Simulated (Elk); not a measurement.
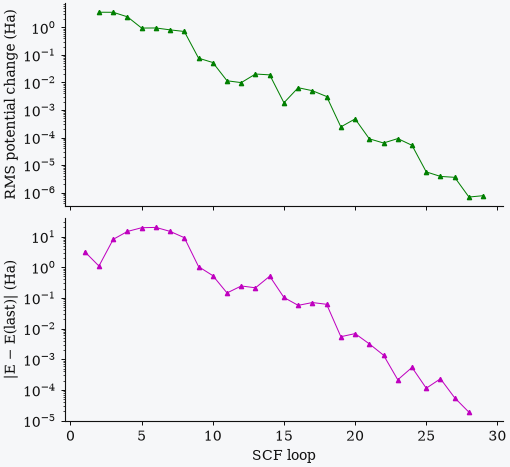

The plot shows the SCF loops of a calculation: RMS potential change, distance of the total energy from its last value. The target for the potential change is 10⁻⁶ Ha, and the program also tests an averaged energy change.

Tb (P6_3/mmc, 2 atoms in the cell; volume scaled by 0.95); DFT, PBE, all-electron APW+lo, Dirac cores, scalar-relativistic bands in Elk; R·Gmax 8, smearing of 0.082 eV, 10×10×6 k-mesh, collinear spins.

**How did this run end?**

The run converged; it took 29 loops. The potential change falls unevenly and jumps up by a factor of two or more twice on the way down. One closing loop follows, which isn't drawn. The state reached needn't be the lowest one.

The Elk run behind this (2 atoms in its input) needed 7 min (wall time) on one thread of Arm Neoverse N1. Command: `OMP_NUM_THREADS=1 elk`. The host was shared with other jobs, which can slow a run.
